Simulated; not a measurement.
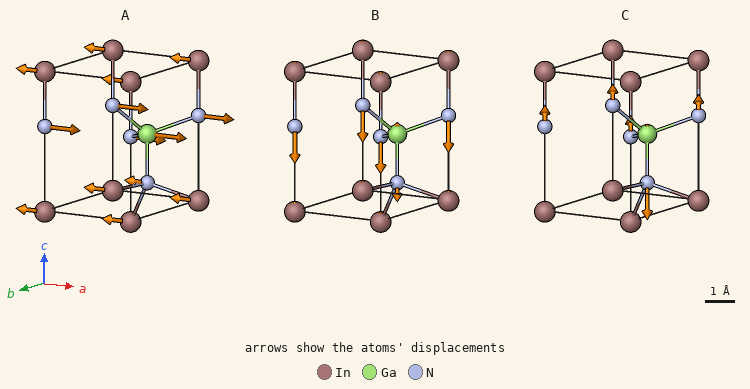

Three optical modes of solid InGaN2 relaxed at 15 GPa at the zone centre, in no order (one member of each degenerate set). The orange arrows are the displacements of the atoms (eigenvector over the root of the mass), of arbitrary overall length and sign. The picture is a ball-and-stick view of the cell of the calculation, seen from a free direction.

Theory: DFT LDA, scalar-relativistic, plane waves, PAW. Set-up: plane-wave cutoff 420 eV; k-point mesh 12 × 12 × 8; occupations fixed; target pressure 15 GPa; no spin polarisation.

Frequencies are those without the non-analytic (LO–TO) term.

Order them from the lowest to the highest frequency (imaginary ones first).

Answer. A (97 cm⁻¹), B (574 cm⁻¹), C (744 cm⁻¹). A, E: The Ga and N (1a) sublattices move against the In and N (1c) sublattices, along a; it mainly bends the In–N, Ga–N bonds; the kinetic energy is shared as Ga 52 %, In 36 %, N 12 %. B, A₁: The N (1a) and N (1c) sublattices move against the Ga and In sublattices, along c; the kinetic energy is shared as N 88 %, Ga 8 %, In 4 %. C, A₁: The In atoms stay at rest; the N (1c) sublattice moves against the N (1a) and Ga sublattices, along c; it stretches short Ga–N bonds (1.86 Å); the kinetic energy is shared as N 97 %, Ga 3 %.

The LDA phonon run behind this took 3.4 min on one thread of AMD EPYC 9R45 (Zen 5), with a peak memory of 1.7 GiB. Launch command: `dft run input.yaml --threads 1 --pin off --max-ram 3072MiB --backend cpu --events-out ev --progress --plain --runs-dir out`. The host was shared with other jobs. The program was a development build.
